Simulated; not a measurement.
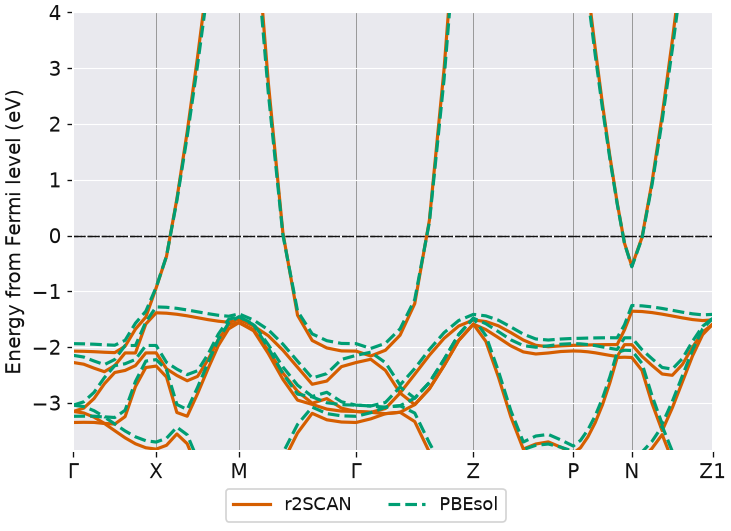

Band structures of Cu, space group I4/mmm, 1 atom in the primitive cell (a = 2.886 Å, c = 2.752 Å (tetragonal axes)), by two methods on the same cell. Each is counted from its own Fermi level.

> What changes from one method to the other?

Both give a metal. Levels within 1 eV of the Fermi level in either run differ by 0.02 eV on average and by 0.05 eV at most (between N and Z1). Filled levels 1 to 5 eV under it lie 0.13 eV higher on average in PBEsol than in r2SCAN.

Settings. r2SCAN: all-electron LAPW, no spin polarisation, no spin-orbit coupling, 13×13×13 k mesh, Fermi-Dirac smearing of 0.05 eV. PBEsol: all-electron LAPW, no spin polarisation, no spin-orbit coupling, 13×13×13 k mesh, Fermi-Dirac smearing of 0.05 eV.

In reduced coordinates of the cell that was run, X is (0, 0, 0.5), M is (−0.5, 0.5, 0.5), Z is (0.477, 0.477, −0.477), P is (0.25, 0.25, 0.25), N is (0, 0.5, 0) and Z1 is (−0.477, 0.523, 0.477). This isn't the form of Cu at room conditions, which is fcc.

Wall-clock times: r2SCAN band structure, 5.7 s on one thread of AMD EPYC 9R45 (Zen 5); PBEsol band structure, 13 s on one thread of Arm Neoverse V1. This isn't a like-for-like benchmark. The hosts were shared, and the program was a development build.
